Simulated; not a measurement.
# Calculations on Ga₂₃P₂₄

**1. Relaxation**

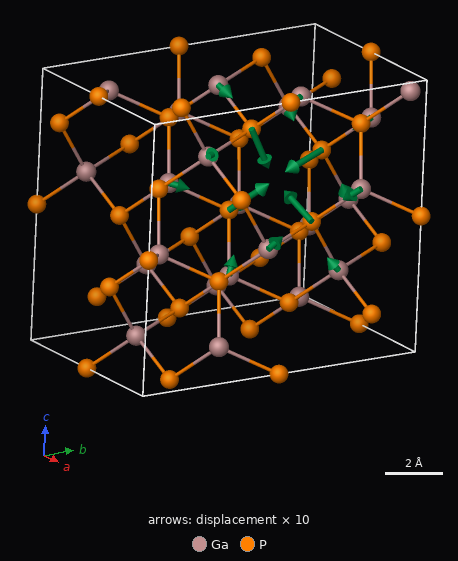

A relaxation of a defect cell of composition Ga23P24 (coarse preliminary run). The starting structure is drawn; green arrows show the displacements, magnified 10 times.

The picture is a ball-and-stick view of the cell of the calculation (origin shifted), seen slightly off an axis.

Case: Ga vacancy (site b), charge +0, atoms relaxed at the host's cell.

All numbers below come from DFT PBE, scalar-relativistic, plane waves, PAW. Settings: plane-wave cutoff 420 eV; k-point mesh 1 × 1 × 1; occupations gaussian; smearing width 0.01 eV; collinear spin; atoms relaxed in a fixed cell; force threshold 0.025 eV/Å; at most 45 steps.

Atoms of which element are displaced furthest, and by how much?

Phosphorus: up to 0.20 Å, against 0.09 Å for gallium.

What did the optimiser do to the structure, and how much energy did it gain?

Over 3 accepted moves (4 points after the start) the energy falls by 0.267 eV per cell of the calculation. The largest force component goes from 0.38 to 0.015 eV/Å. 1 step only repeated the SCF at the same geometry. The largest move is that of a P atom, 0.20 Å along [1 1 1]. Largest moves by element: P 0.20 Å, Ga 0.09 Å. The cell doesn't change. Among the contacts that change: Ga–P 2.392 → 2.419 Å, Ga–P 2.381 → 2.407 Å, Ga–P 2.381 → 2.365 Å. Bond angles that change, for instance: P–Ga–P 109.8° → 115.4°, P–Ga–P 109.2° → 114.5°, Ga–P–Ga 109.8° → 104.7°. The run took 65 s on 4 threads of Arm Neoverse V2, with other jobs on the host, peak memory 1.7 GiB.

**2. Relaxation**

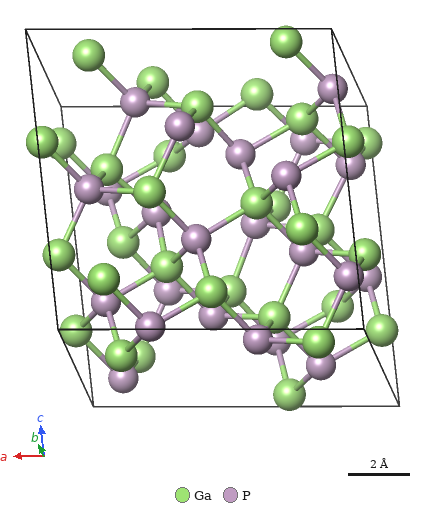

This is the input geometry for a relaxation of a defect cell of composition Ga23P24 (cell charge −1) (coarse preliminary run). The picture is a ball-and-stick view of the cell of the calculation, seen from a free direction.

Case: Ga vacancy (site b), charge -1, atoms relaxed at the host's cell.

Theory: DFT PBE, scalar-relativistic, plane waves, PAW.

Settings: plane-wave cutoff 420 eV; k-point mesh 1 × 1 × 1; occupations gaussian; smearing width 0.01 eV; collinear spin; atoms relaxed in a fixed cell; force threshold 0.025 eV/Å; at most 45 steps.

```xyz
47
Lattice="-7.7622 0.0000 -6.3938 3.8811 6.7223 -6.3938 3.8811 -6.7223 -6.3938" Properties=species:S:1:pos:R:3 pbc="T T T"
Ga    3.8811    4.4815   -9.5886
Ga    1.8825   -5.5573   -9.6274
Ga   -3.8135   -2.2128   -9.6274
Ga    1.9310    1.0478   -9.6274
Ga    1.9359    1.1207   -3.2041
Ga   -1.8844   -5.5649   -9.5974
Ga    0.0020    4.4773   -9.5980
Ga    3.8210   -2.2106   -9.5974
Ga    5.8242    1.1242   -9.5980
Ga   -1.9366    1.0533   -9.5974
Ga    0.0000   -2.2408  -15.9646
Ga   -1.8823   -1.1488   -6.4374
Ga    5.8131   -1.1153  -12.7907
Ga   -0.0046   -4.4168   -6.4374
Ga   -5.8130   -1.1155   -6.3969
Ga    0.0057    2.2342   -6.4042
Ga    3.8725   -4.4832   -6.4042
Ga    0.0028    2.2490  -12.7980
Ga    1.9373   -1.1220  -12.6990
Ga    1.8868   -1.1567   -6.4374
Ga    3.8810    2.2308   -6.3969
Ga    0.0003   -4.4779  -12.6990
Ga   -1.9375   -1.1224  -12.6990
P     0.0000   -2.2408   -7.3965
P     3.8811    4.4815   -7.1949
P     1.9298   -5.6013   -7.2146
P    -3.8752   -2.2317   -7.2146
P     1.9455    1.1108   -7.2146
P    -5.8105    1.1279   -7.1919
P     1.9432    1.1082  -13.5795
P    -0.0121    4.4874   -7.1919
P     3.8903   -2.2324   -7.1856
P    -1.9396    1.1070  -13.5857
P    -1.9524    1.1242   -7.1856
P     0.0000   -2.2408  -13.5776
P    -1.7901   -1.2023  -10.3191
P    -1.9366   -1.1089   -4.0194
P    -0.0042   -4.3103  -10.3191
P     1.9486   -1.1296   -4.0194
P    -0.0053    2.2322  -10.3919
P    -0.0048    2.2496   -3.9981
P    -3.8710   -4.4818  -10.3919
P    -1.9392    5.6150  -10.3968
P     1.7944   -1.2097  -10.3191
P     3.8691    2.2384  -10.4132
P    -3.8704    2.2330  -10.3968
P     5.8096   -1.1258  -10.3968
```

### Predict the outcome.

The largest moves, 0.063 Å, are those of Ga12, Ga14 and Ga20. Ga12 goes along [−3 −1 1]. By element the largest moves are Ga 0.063 Å, P 0.055 Å. The cell doesn't change. Near-neighbour distances that change, for instance: Ga19–P44 2.386 → 2.362 Å, Ga12–P34 2.394 → 2.412 Å, Ga19–P35 2.403 → 2.419 Å, Ga5–P29 2.406 → 2.393 Å. Bond angles that change, for instance: P24–Ga12–P37 115.4° → 119.2°, Ga12–P24–Ga14 104.8° → 101.9°, P27–Ga12–P34 107.6° → 105.4°. Over 3 geometry steps the energy falls by 57.0 meV per cell of the calculation. Largest force component: 0.28 eV/Å at the start, 0.0034 eV/Å at the end.

After the run, drawn alike:

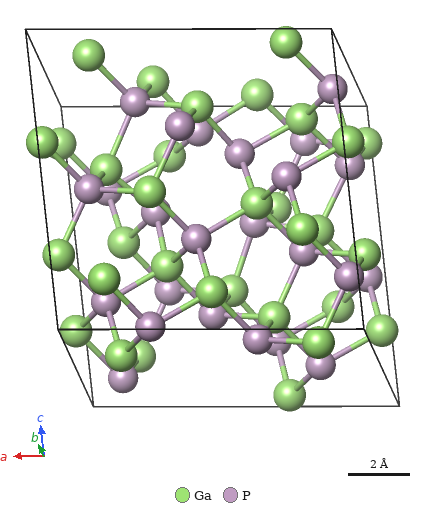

Limits of the set-up: the cell is charged, on a uniform background, and energies carry no finite-size correction.

**3. Defect**

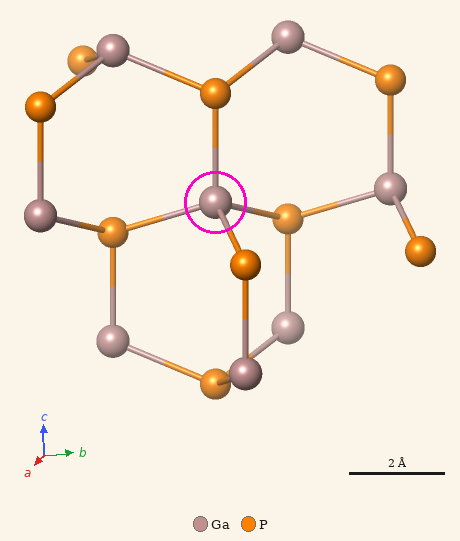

Perfect GaP. A ball-and-stick model of the atoms within 4.6 Å of one point, in a slice 5.0 Å thick across the line of sight, seen slightly off an axis.

Computed with DFT PBE, scalar-relativistic, plane waves, PAW. Set-up: plane-wave cutoff 420 eV; k-point mesh 1 × 1 × 1; occupations gaussian; smearing width 0.01 eV; collinear spin. The cell is small and the k-mesh coarse, so the numbers are rough. A uniform background neutralises the charged cell. The axes drawn are those of the host's conventional cell.

A gallium atom is taken out (a vacancy) at the ringed place, in charge state −1. The supercell has 48 sites, and the atoms are relaxed at the host's cell.

**Predict the relaxed surroundings of the defect.**

Around the empty Ga site the host had 4 P at 2.38 to 2.39 Å; after relaxation the nearest atoms are 4 P at 2.14 to 2.21 Å. Of the host's atoms, a phosphorus atom moves furthest from its site, by 0.25 Å. The cell's net moment is 2.00 μB.

The relaxed defect, seen from the same direction:

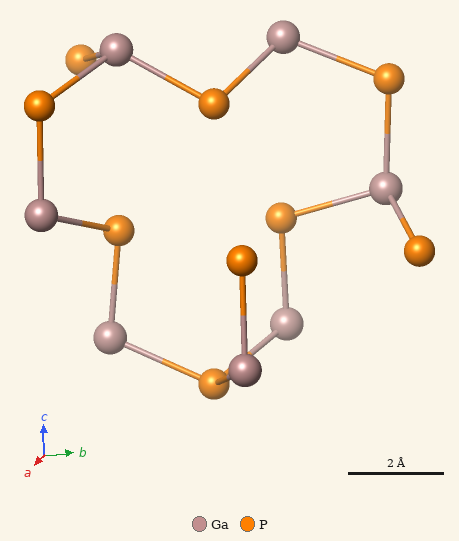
